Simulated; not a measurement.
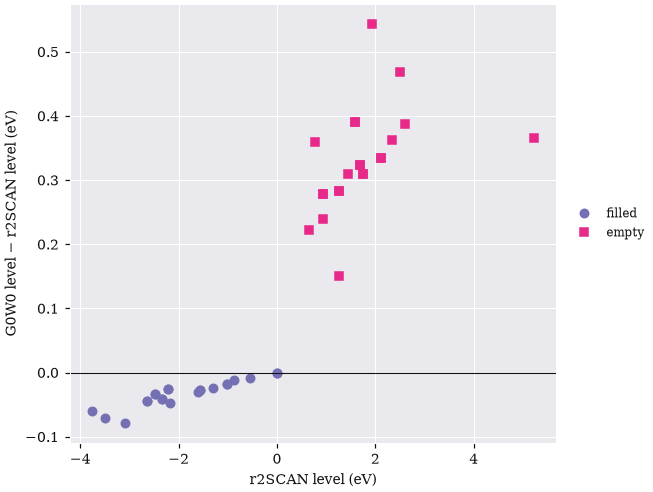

Change of each level from r2SCAN to G0W0 against its r2SCAN energy, both sets counted from their own valence top.

System: wurtzite GeSi, space group P6_3mc (No. 186), 4 atoms in the cell, relaxed with r2SCAN; a = 3.905 Å, c = 6.451 Å (hexagonal axes). Starting point: r2SCAN, built-in PAW set, no spin polarisation, no spin-orbit coupling, 6×6×2 k mesh, 500 eV cutoff, fixed occupations. Many-body step: G0W0 with empty bands 138, screening cutoff 80 eV and frequency treatment contour deformation.

By how much does the gap open?

Over the k points that were corrected, the smallest gap goes from 0.66 eV in r2SCAN (Γ to M) to 0.88 eV in G0W0 (Γ to M), a change of +0.22 eV (+34 %).

Is the correction a rigid shift of the empty levels?

Counted from the valence top, the lowest empty level moves by +0.36 eV at Γ, +0.22 eV at M and +0.39 eV at A; over the 11 points that were corrected the shifts run from +0.15 to +0.39 eV: a spread of 0.24 eV on a mean of 0.29 eV, so one scissor shift doesn't describe this level. Only two empty levels a point were corrected, so a higher one could drop under them.

What are the quasiparticle weights at the band edges?

The quasiparticle weight (renormalisation factor) lies between 0.74 and 0.79 for the top filled and first empty levels.

```csv
k point,r2SCAN direct gap (eV),G0W0 direct gap (eV)
Γ,0.78,1.14
M,2.26,2.52
A,2.60,3.00
```

The k mesh is coarse (spacing up to 0.49 Å⁻¹), so the values aren't converged. The GW screening of so narrow a gap isn't settled on this k mesh. Spin-orbit coupling is left out, which matters for Ge. The PAW data sets were made with another functional. The cell comes from a database of computed structures, and whether it is the stable form of this composition wasn't checked. Bands, cutoffs and mesh are finite, so these values aren't at the basis limit.

Run time: the run behind this (4 atoms in its input) needed 57 s on 2 threads of Arm Neoverse V2, with a peak memory of 0.66 GiB. Launch command: `dft run input.yaml --threads 2 --pin off --max-ram 3686MiB --backend cpu --events-out ev --progress --plain --runs-dir out`. The host was shared, so the time is rough. The program was a development build.
